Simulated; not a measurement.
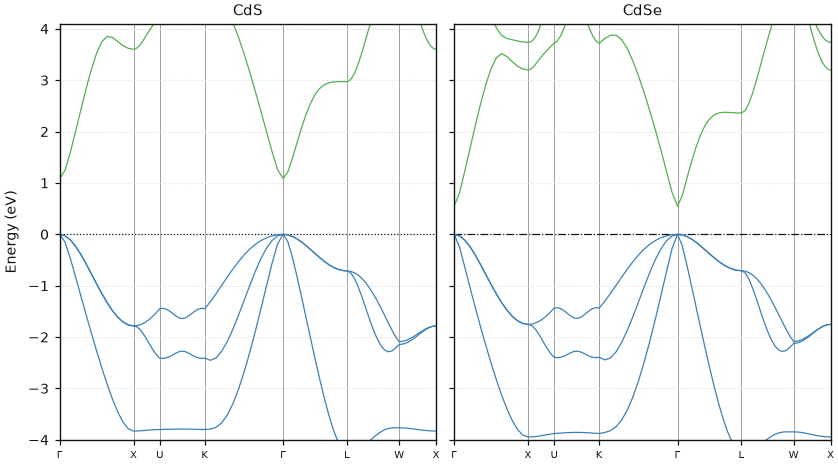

Band structures of two compounds with space group F-43m and 2 atoms in the cell that differ in one element, each in its own cell. Zero is the valence-band top, or the Fermi level for a metal. Computed with an electronic-structure code: DFT, PBE, all-electron LAPW, scalar-relativistic, no spin polarisation.

Question: What does putting Se in place of S do to the gap?

Answer: Gaps along the path: CdS 1.09 eV (direct), at 25.5 Å³ per atom; CdSe 0.55 eV (direct), at 28.9 Å³ per atom. Going from S to the heavier Se narrows the gap by 0.54 eV.

Of two timed runs behind this, the shorter took 9.2 s of wall time and the longer 41 s, on one thread of Arm Neoverse V1 or Intel Xeon 6975P-C (Granite Rapids). Shared hosts; development build.
